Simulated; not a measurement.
SiRu

```
Si Ru
1.0
     4.68929    0.00000    0.00000
     0.00000    4.68929    0.00000
     0.00000    0.00000    4.68929
Si Ru
4 4
Direct
  0.16168 0.33832 0.66168
  0.33832 0.66168 0.16168
  0.66168 0.16168 0.33832
  0.83832 0.83832 0.83832
  0.86881 0.63119 0.36881
  0.63119 0.36881 0.86881
  0.36881 0.86881 0.63119
  0.13119 0.13119 0.13119
```

Space group P2₁3; a cell that goes back to a database of computed crystals (as listed there, or changed since), not necessarily the ambient phase; started from the database structure prototype, which need not be the ambient phase; computed without spin polarisation.

Level of theory: DFT, PBEsol, plane waves, PAW.

Core electrons are frozen (PAW), and the valence fields are smoothed inside the atomic spheres.

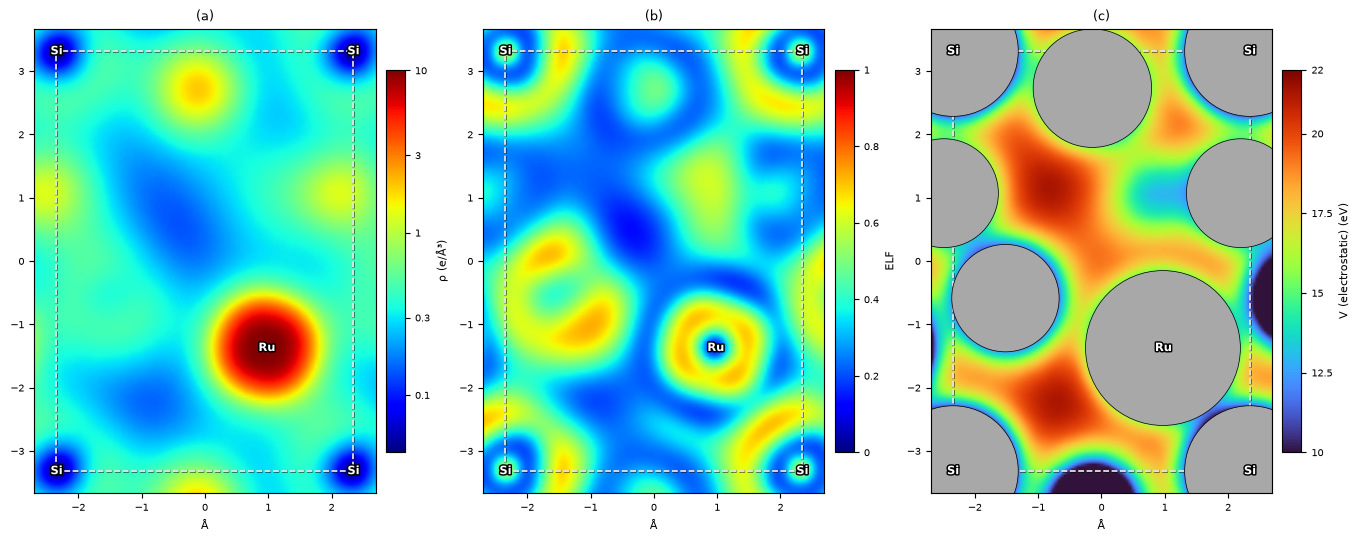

Figure 1. (a) valence electron density; (b) electron localisation function; (c) electrostatic potential (local pseudopotential plus Hartree) felt by an electron on the (011) plane of the conventional cell. Grey discs cover the atomic cores in the potential map.

Read the bonding off the picture.

- The plane passes through Si and Ru nuclei.
- Atoms just off the plane (Si, 0.6 Å away and Ru, 0.8 Å away) can leave unmarked features too.
- Si–Ru (2.38 Å): ρ is about 0.6 e/Å³ halfway; the ELF peaks at about 0.70 in the valence shell of Si, 0.9 Å from its nucleus, and is about 0.45 at the midpoint.
- Between the atoms the lowest density in this plane is 0.14 e/Å³.
- The features right at Ru lie inside the PAW spheres, where the map follows smoothed inner orbitals and isn't to be read closely.
- Outside the cores the potential energy rises away from the atoms and is highest about 1.9 Å from the nearest atoms; its zero is arbitrary.

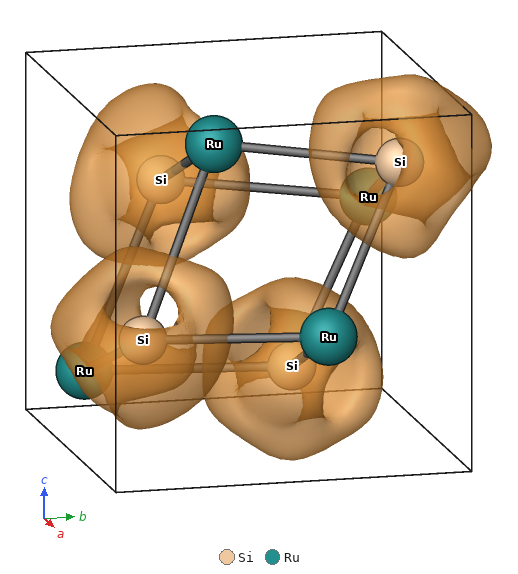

Figure 2. Isosurface of the ELF at 0.55 (orange), seen slightly off an axis. Core shells and regions of very low density are left out. Sticks mark near contacts.

Where are the electrons localised?

At this value the surface marks out four regions wrapped around Si (the valence shell of each), counted in one cell of 8 atoms. Regions shared between cells count once. Profiles from the grid: Si–Ru (2.67 Å): the ELF peaks at about 0.65 in the valence shell of Si, 0.9 Å from its nucleus, and is about 0.35 at the midpoint.

Run time: the PBEsol relaxation behind this (8 atoms in its input) took 6.9 s on 4 threads of Arm Neoverse V1, with a peak memory of 0.42 GiB. Command: `dft run input.yaml --threads 4 --pin off --max-ram 4608MiB --backend cpu --events-out ev --progress --plain --runs-dir out`. The host was shared with other jobs. The program was a development build.
